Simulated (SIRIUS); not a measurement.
**BeTe: 7 runs along one coordinate**

System: BeTe (2 atoms in the cell).
Method: Kohn-Sham DFT of a periodic cell, PBEsol, dojo-sr-pbesol-0.4.1-standard, no spin polarisation (SIRIUS 7.10.0).

The 7 runs differ only in the geometry, by an even scaling of the cell at fixed fractional positions. The structure derives from an entry of the Crystallography Open Database.

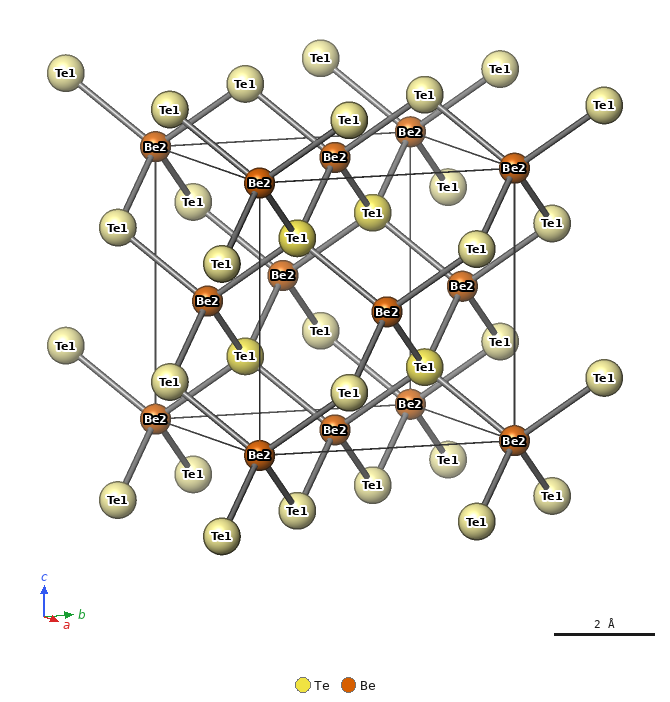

Figure 1. The structure of run 4 (ball-and-stick view of the cell 4 times as large as that of the calculation, set on its symmetry axes, seen slightly off an axis; neighbours outside the cell are drawn fainter; atoms are numbered from 1 in the order of the input). An atom can appear more than once, as a periodic image.

## Input of run 4
```
{
  "control": {
    "processing_unit": "cpu",
    "verbosity": 2,
    "num_bands_to_print": 17,
    "print_forces": true,
    "print_stress": true
  },
  "parameters": {
    "electronic_structure_method": "pseudopotential",
    "xc_functionals": ["XC_GGA_X_PBE_SOL", "XC_GGA_C_PBE_SOL"],
    "gk_cutoff": 9.4,
    "pw_cutoff": 18.8,
    "ngridk": [8, 8, 8],
    "shiftk": [0, 0, 0],
    "smearing": "fermi_dirac",
    "smearing_width": 0.0018374661,
    "num_bands": 17,
    "num_mag_dims": 0,
    "num_dft_iter": 100,
    "energy_tol": 1e-08,
    "density_tol": 1e-06
  },
  "iterative_solver": {
    "type": "davidson",
    "min_tolerance": 1e-09,
    "tolerance_scale": [0.1, 0.25]
  },
  "mixer": {
    "type": "anderson",
    "beta": 0.7,
    "max_history": 8
  },
  "settings": {
    "tol_ne": 1e-10,
    "pseudo_grid_cutoff": 6.5
  },
  "unit_cell": {
    "lattice_vectors": [
      [0.0, 5.234541365213, 5.234541365213],
      [5.234541365213, 0.0, 5.234541365213],
      [5.234541365213, 5.234541365213, 0.0]
    ],
    "atom_coordinate_units": "lattice",
    "atom_types": ["Te", "Be"],
    "atom_files": {
      "Be": "Be.json",
      "Te": "Te.json"
    },
    "atoms": {
      "Te": [
        [0.75, 0.75, 0.75]
      ],
      "Be": [
        [0.0, 0.0, 0.0]
      ]
    }
  }
}
```

Command:
```bash
upf_to_json Be.upf
upf_to_json Te.upf
OMP_NUM_THREADS=1 sirius.scf --input=sirius.json --output=out.json --task=0
```

Lattice vectors (Å) and fractional positions of run 4:
```
   0.000000    2.770000    2.770000
   2.770000    0.000000    2.770000
   2.770000    2.770000    0.000000
Te  0.750000  0.750000  0.750000
Be  0.000000  0.000000  0.000000
```

Run 3 differs from it as follows:
```diff
-      [0.0, 5.234541365213, 5.234541365213],
-      [5.234541365213, 0.0, 5.234541365213],
-      [5.234541365213, 5.234541365213, 0.0]
+      [0.0, 5.199409156537, 5.199409156537],
+      [5.199409156537, 0.0, 5.199409156537],
+      [5.199409156537, 5.199409156537, 0.0]
```

## Results, with one run withheld

```csv
run,volume per atom (Å³),"free energy per atom, from the lowest run given (meV)",pressure (GPa),gap on the mesh (eV)
1,19.979,43.63,7.28,1.58
2,20.404,26.68,5.50,1.64
3,20.829,?,?,?
4,21.254,5.89,2.41,1.75
5,21.679,1.26,1.08,1.80
6,22.104,0.00,−0.13,1.85
7,22.529,1.80,−1.23,1.90
```

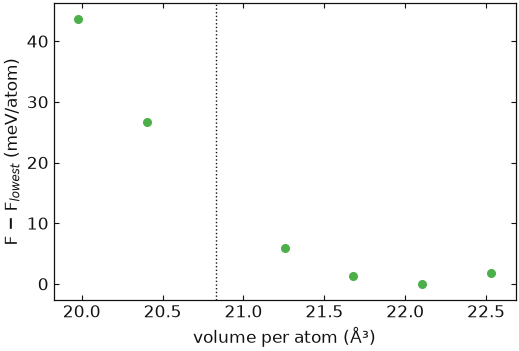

Figure 2. Free energy per atom of the runs given; the dotted line marks run 3.

What should run 3 give?

A cubic polynomial in V^(−2/3) (the Birch–Murnaghan form), fitted to the 6 runs given, misses them by under 0.01 meV per atom. With x = V^(−2/3) − 0.13017 Å⁻², it reads F = 5.3201 + 3517.3 x + 5.7918e+05 x² − 58110 x³ (meV per atom). At run 3 it gives 14.24 meV per atom, and the run itself gives 14.24. The slope of the fit gives a pressure −dF/dV of 3.89 GPa there, and the run prints 3.88 GPa. The fit has its minimum at 22.060 Å³ per atom, where V d²F/dV² gives 60.5 GPa: the bulk modulus at this level, since symmetry fixes the shape and the positions. The gap on the mesh goes, without turning, from 1.58 eV in run 1 to 1.90 eV in run 7; run 3 has 1.70 eV. These are gaps of this functional on this mesh, which can miss the band edges; they aren't the measured gap.

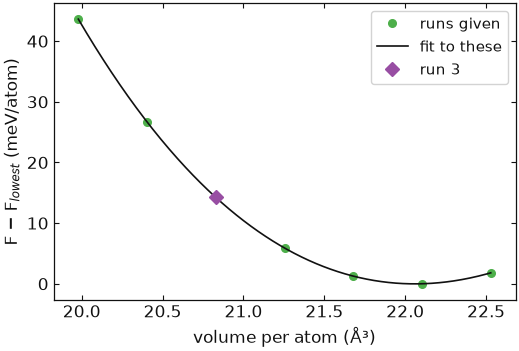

Figure 3. The fit and the withheld run.

## Some lines of the output (run 3)
```
[...]
[find] Total energy                   :    -118.58728537 (Ha),    -237.17457074 (Ry)
[find] Free energy (E-TS)             :    -118.58728537 (Ha),    -237.17457074 (Ry)
[find] band gap (eV)                  :       1.69787188
[find] Efermi                         :       0.34831773
[find] Total energy                   :    -118.58728537 (Ha),    -237.17457075 (Ry)
[find] Free energy (E-TS)             :    -118.58728537 (Ha),    -237.17457075 (Ry)
[find] band gap (eV)                  :       1.69793810
[find] Efermi                         :       0.34831782
[find] Total energy                   :    -118.58728538 (Ha),    -237.17457075 (Ry)
[find] Free energy (E-TS)             :    -118.58728538 (Ha),    -237.17457075 (Ry)
[find] band gap (eV)                  :       1.69790858
[find] Efermi                         :       0.34831811
[find] band gap (eV)                  :       1.69790930
[find] Efermi                         :       0.34831812
```

Time and hardware: 7 timed runs behind this (PBEsol single point; inputs of 2 atoms) took 37 to 40 s of wall time each (median 38 s), on one thread of Arm Neoverse V1. The hosts were shared with other jobs.
